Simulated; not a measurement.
## MoS2: a changed input and its effect

System: MoS2 (3 atoms in the cell).
Method of run A: DFT PBE, scalar-relativistic, plane waves, PAW, no spin polarisation.

The structure derives from a Materials Project entry. Text and figures count atoms from 1; the logs count them from 0 in places.

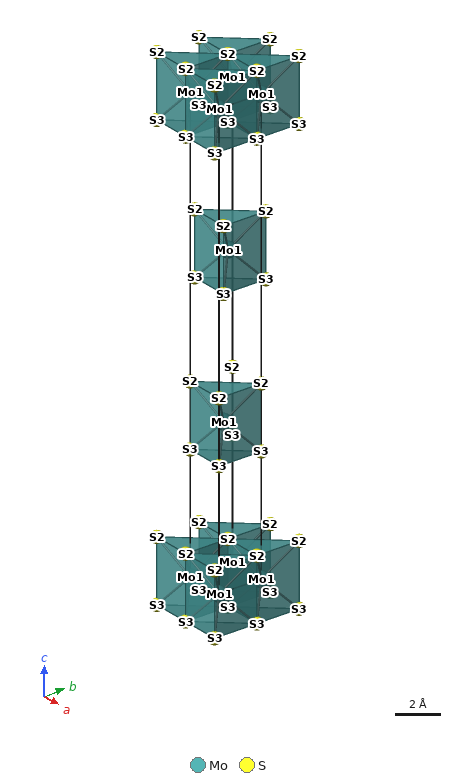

Fig. 1: The structure as given in the input (polyhedral view of the cell 3 times as large as that of the calculation, set on its symmetry axes, seen slightly off an axis; polyhedra are completed across the faces of the cell; atoms are numbered from 1 in the order of the input). An atom can appear more than once, as a periodic image.

### Input, run A
```yaml
crystal:
  lattice:
    - [1.5925883283, 0.9194813, 7.4383330255]
    - [-1.5925883283, 0.9194813, 7.4383330255]
    - [0.0, -1.8389626001, 7.4383330255]
  atoms:
    - { symbol: Mo, position: [0.9997777634, 0.9997777634, 0.9997777634] }
    - { symbol: S, position: [0.4031330748, 0.4031330748, 0.4031330748] }
    - { symbol: S, position: [0.2630901617, 0.2630901617, 0.2630901617] }
basis:
  ecutwfc: 420
kpoints:
  mp_grid: { grid: [12, 12, 12] }
hamiltonian:
  xc: pbe
scf:
  occupations: { method: gaussian, width: 0.02 }
output:
  forces: true
  stress: true
  eigenvalues: true
relax:
  adjacent_minimum: "off"
  f_tol: 0.005
  max_steps: 80
  cell: { stress_tol: 0.05 }
```

Command:
```bash
dft run input.yaml --threads 4 --pin off --max-ram 10240MiB --backend cpu --events-out ev --progress --plain --runs-dir out
```

Hardware: 4 threads of Arm Neoverse V1, 24 GiB of memory available, shared host.

### Output, shortened to warnings, some set-up lines, iterations and results (run A)
```
Basis set: ecut = 420 eV, 1291 PW (Γ), FFT grids on a1−a3, a2−a3, a3, exchange–correlation on 48×48×108 points (8 copies of the dense FFT grid, shifted against one another)
Symmetry: 6 space group operations
k-points: 189 of 1728 (time reversal used)
Initial density: superposition of atomic densities (neutral atoms: chi_scale 0, normalization atom), corrected by the library's trained network
[...]
SCF iter   1: F=—  HF=-6762.813551 eV  |F-HF|=—  |Δ(HF+E_count)|=         —  Δρ=4.90e-3  dr2=5.15e-3  ethr=1.77e-3  ⟨swp⟩=6.5  Hψ=18293  notcnv=0
SCF iter   2: F=—  HF=-6762.819319 eV  |F-HF|=—  |Δ(HF+E_count)|=   5.77e-3  Δρ=3.24e-3  dr2=8.89e-3  ethr=1.98e-5  ⟨swp⟩=2.6  Hψ=7613  notcnv=0
SCF iter   3: F=—  HF=-6762.820371 eV  |F-HF|=—  |Δ(HF+E_count)|=   1.05e-3  Δρ=2.61e-3  dr2=8.17e-3  ethr=1.98e-5  ⟨swp⟩=2.4  Hψ=5376  notcnv=0
SCF iter   4: F=—  HF=-6762.819962 eV  |F-HF|=—  |Δ(HF+E_count)|=   4.09e-4  Δρ=1.33e-3  dr2=4.98e-4  ethr=1.98e-5  ⟨swp⟩=2.1  Hψ=4405  notcnv=0
SCF iter   5: F=—  HF=-6762.820530 eV  |F-HF|=—  |Δ(HF+E_count)|=   5.68e-4  Δρ=1.92e-4  dr2=1.17e-5  ethr=1.92e-6  ⟨swp⟩=2.0  Hψ=4777  notcnv=0
[... 8 lines ...]
SCF iter   4: F=—  HF=-6762.820493 eV  |F-HF|=—  |Δ(HF+E_count)|=  6.63e-10  Δρ=1.30e-6  dr2=8.30e-10  ethr=6.68e-11  ⟨swp⟩=2.0  Hψ=3768  notcnv=0
SCF iter   5: F=—  HF=-6762.820493 eV  |F-HF|=—  |Δ(HF+E_count)|=   1.57e-9  Δρ=9.26e-7  dr2=2.53e-9  ethr=3.19e-12  ⟨swp⟩=2.1  Hψ=5011  notcnv=0
SCF iter   6: F=-6762.820493 eV  HF=-6762.820493 eV  |F-HF|=2.73e-12  |Δ(HF+E_count)|=  2.60e-10  Δρ=1.23e-7  dr2=1.73e-11  ethr=1.00e-12  ⟨swp⟩=6.0  Hψ=18718  notcnv=0
SCF 2 converged in 6 iterations: F = -6762.820493 eV  dr2 = 1.73e-11
relax step   2: F+E_penalty+E_count = -6762.82049333 eV  Δ(F+E_penalty+E_count) = -4.588e-8 eV  max|allowed force component| = 7.007e-4 eV/Å  Δτ_max = 0.0000 Å  P = -0.002 …
basis re-selected at this cell: Δ(F+E_penalty+E_count) = -4.588e-8 eV, ΔP = +0.001 GPa vs the last step (what re-selecting the basis moved, of the pressure what is left beyond the Pulay correction that the steps carried, after the strain that the cell walked since its last selection, with what the …
SCF converged after 6 iterations
Free energy (F): -6762.820493 eV
Harris-Foulkes:  -6762.820493 eV  (|F-HF|=2.73e-12)
Internal energy: -6762.820493 eV  (E = F + TS)
E sigma→0 (E₀):  -6762.820493 eV
Fermi energy:    8.249102 eV
--- Per-component energies (eV) ---
  E_band       = -231.249946
  E_kinetic    = 654.894084
  E_local      = -2938.561842  (includes V_loc(G=0)·N_el)
  E_nonlocal   = 199.064645
  E_hartree    = 1205.489442
  E_xc         = -378.046431
  E_vxc        = -404.358048  (∫ρ·V_xc dr)
  E_paw        = -4401.470412  (= ΣΔE_a)
  E_vpaw       = -153.267775  (= ΣTr[D̂ρ^β])
  E_aug_tail   = 0.000043  (compensation charges beyond the density's cutoff)
  E_ewald      = -1104.190022
  E_smearing   = -0.000000  (= −TS)
  E_closure    = 0.000000  (closes the sum)
  Σ components = -6762.820493   (vs F -6762.820493, Δ=0.00e0)
--- Forces (eV/Å), atoms counted from 1 ---
  atom   1  Mo    -0.00000000    -0.00000000     0.00001882
  atom   2  S     -0.00000000    -0.00000000     0.00068042
  atom   3  S     -0.00000000     0.00000000    -0.00070139
  max |Σ_I F_I| component: 2.14e-6 eV/Å
--- Stress (GPa, compression-positive) ---
       -0.006843       0.000000       0.000000
        0.000000      -0.006843      -0.000000
        0.000000      -0.000000       0.006238
  P = ⅓ Tr σ = -0.0025 GPa (-0.025 kbar)
--- Relaxed structure (1 steps of the walk, 1 accepted, 1 SCFs on fresh bases) ---
  F+E_penalty+E_count = -6762.82049333 eV   max|allowed force component| = 7.007e-4 eV/Å   (the final SCF, on the basis selected at the relaxed cell)
  cell:  # Å, volume = 65.3542 Å³
    - [1.5925883282836086, 0.9194813000261299, 7.438333025502061]
    - [-1.5925883282836086, 0.9194813000261299, 7.438333025502061]
    - [0.0, -1.8389626001022608, 7.43833302549588]
  atoms:
    - { symbol: Mo, position: [0.9997777633999999, 0.9997777633999999, 0.9997777634] }
    - { symbol: S, position: [0.40313307480000005, 0.40313307480000005, 0.4031330748000001] }
    - { symbol: S, position: [0.2630901617, 0.2630901617, 0.2630901617] }
```

For run B the input was changed thus:
```diff
+  dispersion: d4
+  n_extra_bands: 1
```

Predict how the results change.

The total energies belong to different models, so their difference says nothing on which is more stable or more accurate. The gap on the mesh goes from 1.45 to 0.83 eV. The volume per atom goes from 21.78 to 17.38 Å³. The SCF takes 64 iterations over all geometry steps against 14. On the same kind of shared host run B took about 3.7 times as long.

### Output, shortened to warnings, some set-up lines, iterations and results (run B)
```
Basis set: ecut = 420 eV, 1291 PW (Γ), FFT grids on a1−a3, a2−a3, a3, exchange–correlation on 48×48×108 points (8 copies of the dense FFT grid, shifted against one another)
Symmetry: 6 space group operations
k-points: 189 of 1728 (time reversal used)
Initial density: superposition of atomic densities (neutral atoms: chi_scale 0, normalization atom), corrected by the library's trained network
[...]
SCF iter   1: F=—  HF=-6763.902952 eV  |F-HF|=—  |Δ(HF+E_count)|=         —  Δρ=4.90e-3  dr2=5.79e-3  ethr=1.77e-3  ⟨swp⟩=6.4  Hψ=15456  notcnv=0
SCF iter   2: F=—  HF=-6763.910387 eV  |F-HF|=—  |Δ(HF+E_count)|=   7.44e-3  Δρ=3.53e-3  dr2=1.36e-2  ethr=2.23e-5  ⟨swp⟩=2.9  Hψ=6779  notcnv=0
SCF iter   3: F=—  HF=-6763.910476 eV  |F-HF|=—  |Δ(HF+E_count)|=   8.93e-5  Δρ=2.59e-3  dr2=6.82e-3  ethr=2.23e-5  ⟨swp⟩=2.6  Hψ=4280  notcnv=0
SCF iter   4: F=—  HF=-6763.910847 eV  |F-HF|=—  |Δ(HF+E_count)|=   3.70e-4  Δρ=1.08e-3  dr2=1.11e-3  ethr=2.23e-5  ⟨swp⟩=2.3  Hψ=3815  notcnv=0
SCF iter   5: F=—  HF=-6763.910974 eV  |F-HF|=—  |Δ(HF+E_count)|=   1.27e-4  Δρ=2.64e-4  dr2=7.43e-5  ethr=4.27e-6  ⟨swp⟩=2.0  Hψ=3694  notcnv=0
[... 72 lines ...]
SCF iter   4: F=—  HF=-6764.049494 eV  |F-HF|=—  |Δ(HF+E_count)|=   5.28e-9  Δρ=3.60e-6  dr2=5.08e-9  ethr=1.29e-10  ⟨swp⟩=2.2  Hψ=4635  notcnv=0
SCF iter   5: F=—  HF=-6764.049494 eV  |F-HF|=—  |Δ(HF+E_count)|=  5.13e-10  Δρ=1.15e-6  dr2=1.28e-9  ethr=1.95e-11  ⟨swp⟩=2.0  Hψ=3862  notcnv=0
SCF iter   6: F=-6764.049494 eV  HF=-6764.049494 eV  |F-HF|=7.28e-12  |Δ(HF+E_count)|=  1.47e-10  Δρ=3.90e-7  dr2=2.73e-11  ethr=1.00e-12  ⟨swp⟩=5.6  Hψ=16188  notcnv=0
SCF 9 converged in 6 iterations: F = -6764.049494 eV  dr2 = 2.73e-11
relax step   9: F+E_penalty+E_count = -6764.04949370 eV  Δ(F+E_penalty+E_count) = +1.022e-3 eV  max|allowed force component| = 4.188e-4 eV/Å  Δτ_max = 0.0000 Å  P = -0.004 …
basis re-selected at this cell: Δ(F+E_penalty+E_count) = +1.022e-3 eV, ΔP = -0.001 GPa vs the last step (what re-selecting the basis moved, of the pressure what is left beyond the Pulay correction that the steps carried, after the strain that the cell walked since its last selection, with what the …
SCF converged after 6 iterations
Free energy (F): -6764.049494 eV
Harris-Foulkes:  -6764.049494 eV  (|F-HF|=7.28e-12)
Internal energy: -6764.049494 eV  (E = F + TS)
E sigma→0 (E₀):  -6764.049494 eV
Fermi energy:    11.859398 eV
--- Per-component energies (eV) ---
  E_band       = -145.021307
  E_kinetic    = 657.007428
  E_local      = -1881.609135  (includes V_loc(G=0)·N_el)
  E_nonlocal   = 199.277890
  E_hartree    = 719.663362
  E_xc         = -378.942709
  E_vxc        = -405.613810  (∫ρ·V_xc dr)
  E_paw        = -4401.585272  (= ΣΔE_a)
  E_vpaw       = -153.410595  (= ΣTr[D̂ρ^β])
  E_aug_tail   = 0.000039  (compensation charges beyond the density's cutoff)
  E_ewald      = -1676.553793
  E_disp       = -1.307304  (pairwise vdW)
  E_smearing   = -0.000000  (= −TS)
  E_closure    = 0.000000  (closes the sum)
  Σ components = -6764.049494   (vs F -6764.049494, Δ=0.00e0)
--- Forces (eV/Å), atoms counted from 1 ---
  atom   1  Mo     0.00000000     0.00000000    -0.00018919
  atom   2  S      0.00000000    -0.00000000     0.00041861
  atom   3  S      0.00000000     0.00000000    -0.00022987
  max |Σ_I F_I| component: 4.50e-7 eV/Å
--- Stress (GPa, compression-positive) ---
       -0.002419       0.000000      -0.000000
        0.000000      -0.002419       0.000000
       -0.000000       0.000000      -0.006187
  P = ⅓ Tr σ = -0.0037 GPa (-0.037 kbar)
--- Relaxed structure (8 steps of the walk, 8 accepted, 1 SCFs on fresh bases) ---
  F+E_penalty+E_count = -6764.04949370 eV   max|allowed force component| = 4.188e-4 eV/Å   (the final SCF, on the basis selected at the relaxed cell)
  cell:  # Å, volume = 52.1363 Å³
    - [1.5786023092686607, 0.9114064681860928, 6.039537917787918]
    - [-1.5786023092686607, 0.9114064681860928, 6.039537917787918]
    - [-5.3585597308859234e-17, -1.8228129364127836, 6.03953791778179]
[...]
```

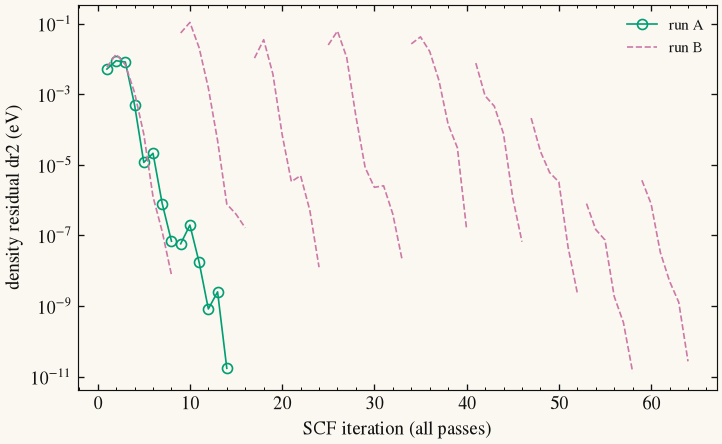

Fig. 2: Convergence of the two runs: density residual dr2 against the SCF iteration. A break in a curve parts two SCF passes. Run A takes 14 iterations in all, and run B takes 64.

### The two runs side by side

```csv
quantity,run A,run B
outcome,converged,converged
free energy per atom (eV),−2254.2735,−2254.6832
gap on the mesh (eV),1.45,0.83
pressure (GPa),0.00,0.00
volume per atom (Å³),21.78,17.38
largest force (eV/Å),0.001,0.000
SCF iterations,14,64
irreducible k-points,189,189
wall time (shared host),15 s,54 s
```
